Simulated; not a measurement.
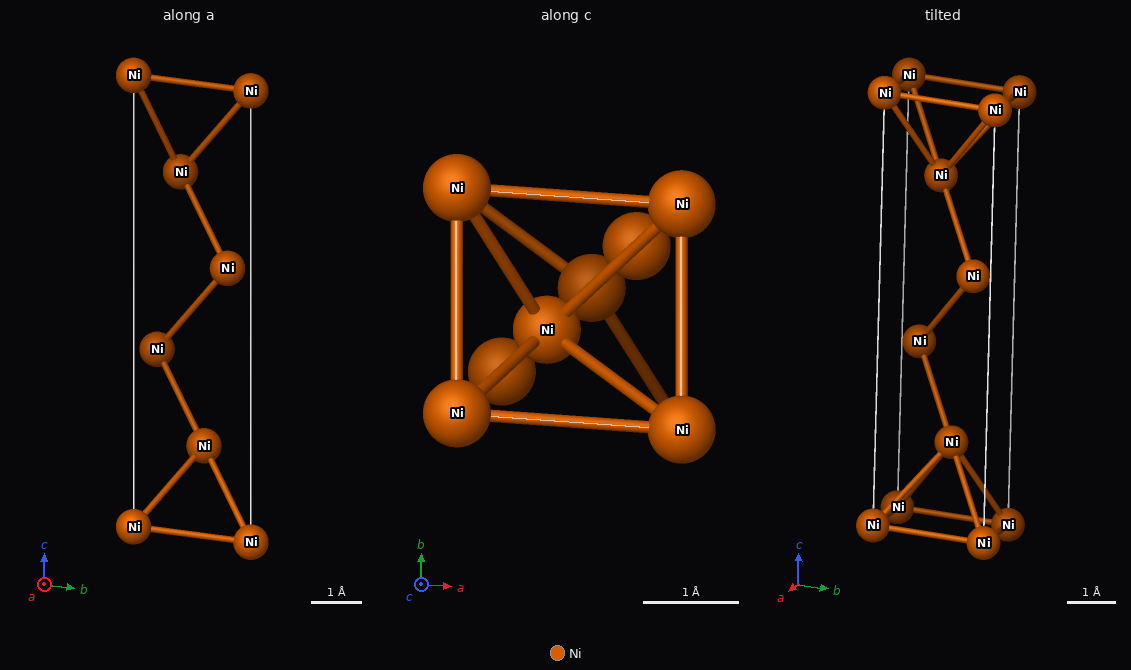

Drawn in the ball-and-stick manner and seen along the a axis, along the c axis and slightly off an axis. Thin lines show the unit cell, with boundary atoms drawn in all their periodic places.

A stick is drawn for Ni–Ni up to 2.68 Å (cut-off distances).

How many atoms count towards one cell?

5 (nickel), counting shared atoms by their share.

Describe the connectivity.

The bonds build a three-dimensional framework.

Which symmetric structure lies closest to this one?

Strictly the space group is Fmmm (No. 69, within 0.01 Å). It is a distorted form of a face-centred cubic structure, space group Fm-3m (No. 225) within 0.45 Å: face-centred cubic (Cu type).

Origin of the cell: a structure based on an entry of the Materials Project. It was relaxed with DFT LDA, scalar-relativistic, plane waves, PAW under a constraint or pressure on the cell, so some stress remains.

At this level of theory the run's own cell isn't at rest (stretched, at -6 GPa), so its distances can differ from those at equilibrium, the more so the softer the solid.

The LDA cell relaxation behind this (5 atoms in its input) needed 51 s of wall time on 8 threads of AMD EPYC 9R45 (Zen 5), with a peak memory of 2.2 GiB. Command: `dft run input.yaml --threads 8 --pin off --max-ram 28672MiB --backend cpu --events-out ev --progress --plain --runs-dir out`. The host was shared, so the time is rough. The program was a development build.
